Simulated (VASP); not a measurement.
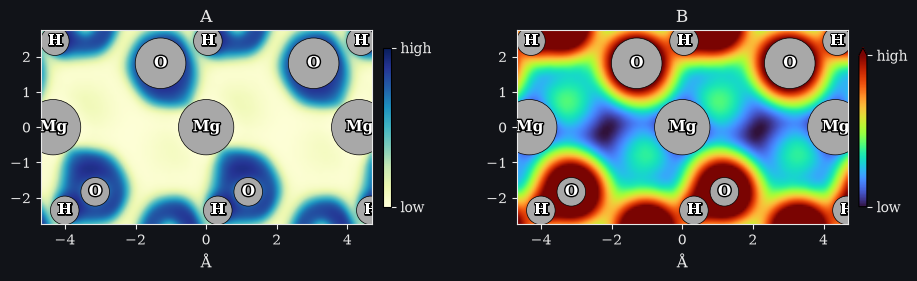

MgSiH$_{2}$O$_{4}$: 2 fields on the (100) plane of the conventional cell, with unlabelled colour scales. Grey discs cover the atomic cores.

Space group P1; a structure from a database of computed crystals, not necessarily the ambient phase; changed on purpose from its base cell (atoms moved at random by about 0.05 A); not relaxed (largest force 1.8 eV/Å).

Method: Kohn-Sham DFT of a periodic cell, PBE, VASP PAW PBE potentials, recommended (VASP 6.6.1).

**Which field does each panel show? The fields are: electron localisation function and valence pseudo-density.**

Panel A: electron localisation function. Panel B: valence pseudo-density. From the grid: O–H (1.01 Å): the density is about 3.5 e/Å³ at the midpoint; the ELF climbs to about 0.95 towards the hydrogen, as it does in any bond to H (a covalent bond by its length).

Time and hardware: the PBE single point behind this (8 atoms in its input) took 79 s of wall time on one MPI rank of Intel Xeon 6975P-C (Granite Rapids). Command: `mpirun -np 1 vasp_std > vasp.out`. The host was shared, so the time is rough.
